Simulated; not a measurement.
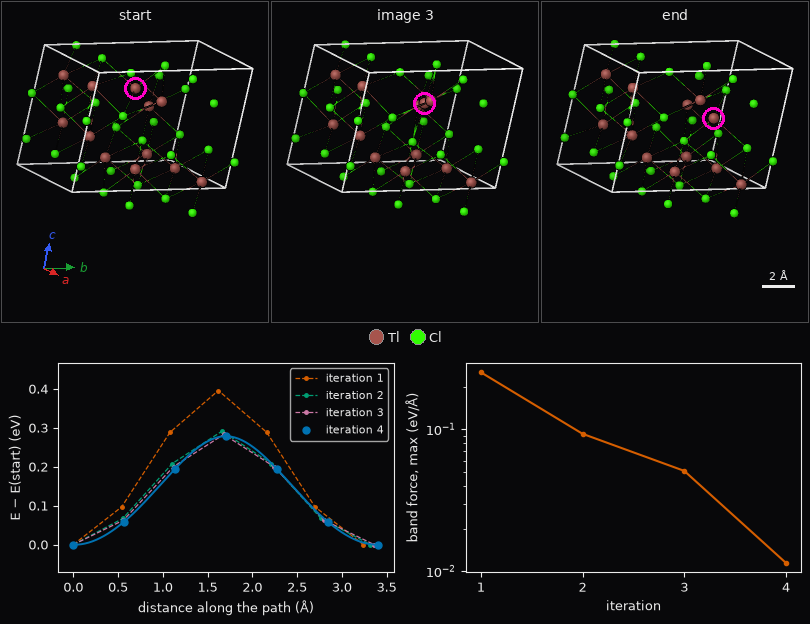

A search for the minimum-energy path of a defect cell of composition Tl₁₁Cl₁₂ with a Tl vacancy (23 atoms in the cell) by the nudged elastic band. Images are numbered from 0 (start) to 6 (end). The plot follows the band through its iterations. Style: ball-and-stick. Shown: the reduced simulation cell (origin moved), slightly off an axis. The moving atom is ringed, with any periodic copies. Lengths and directions refer to the drawn axes. Bonds to atoms that aren't drawn are left out.

These are results of an electronic-structure code, DFT PBEsol, scalar-relativistic, plane waves, PAW, not measurements. Set-up: plane-wave cutoff 420 eV; k-point mesh 4 × 4 × 4; Gaussian smearing 0.05 eV; 5 movable images; climbing image from the first iteration; force threshold 0.05 eV/Å; iteration limit 60.

> Did the band converge, and can the barrier be trusted?

The run is converged, with reservations. The band converged in 4 iterations. The largest component of the band force went from 0.25 to 0.011 eV/Å. The climbing image converged on the top of the path. Its curvatures weren't checked. The first iteration put the highest image at 0.396 eV. The barrier is about 0.279 eV in both directions, with image 3 at the top; the ends have the same energy.

Limits of the set-up: the cell has an odd number of electrons but was run without spin polarisation.

Run time: the PBEsol path search behind this (23 atoms in its input) took 26 min of wall time on 4 threads of Intel Xeon 6975P-C (Granite Rapids), with a peak memory of 8.7 GiB. Launch command: `dft run input.yaml --threads 4 --pin off --max-ram 9216MiB --backend cpu --events-out ev --progress --plain --runs-dir out`. The host was shared with other jobs. The program was a development build.
